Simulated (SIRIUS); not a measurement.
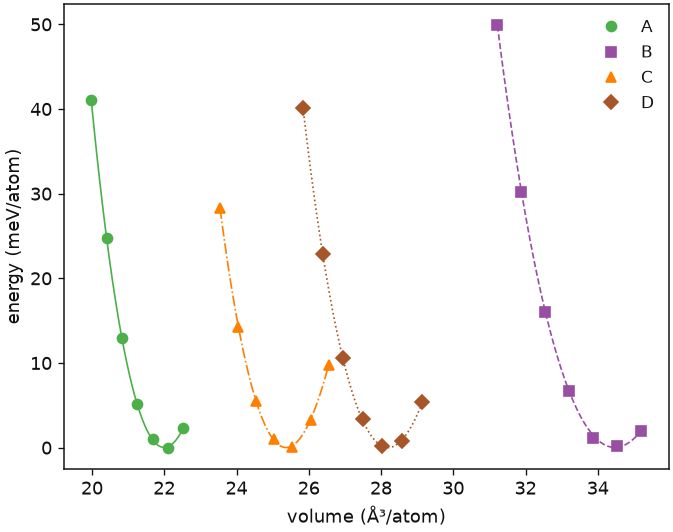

Plotted: energy against volume, with one curve for each compound, for BeTe, HgS, HgTe and InAs (all in space group F-43m (No. 216)). The labels are replaced by letters.

Method: all-electron LAPW DFT, no spin polarisation; energies at scaled volumes of the given cell, shape and fractions fixed, counted from the fit's minimum, third-order Birch-Murnaghan fit (SIRIUS 7.12.0). Level: PBEsol.

```json
{"setting": "occupations", "value": "Fermi–Dirac"}
{"setting": "smearing width", "value": "0.05 eV"}
{"setting": "potentials", "value": "all electron FP LAPW"}
```

Which letter stands for which compound?

A: BeTe; B: HgTe; C: HgS; D: InAs.

Limits of the calculation: spin-orbit coupling left out, heavy elements (HgTe, HgS).

Run times: 4 timed runs behind this (PBEsol equation of state; inputs of 2 atoms) took 3.2 to 15 min of wall time each, on one thread of various Arm Neoverse and Intel Xeon processors. The hosts were shared with other jobs.
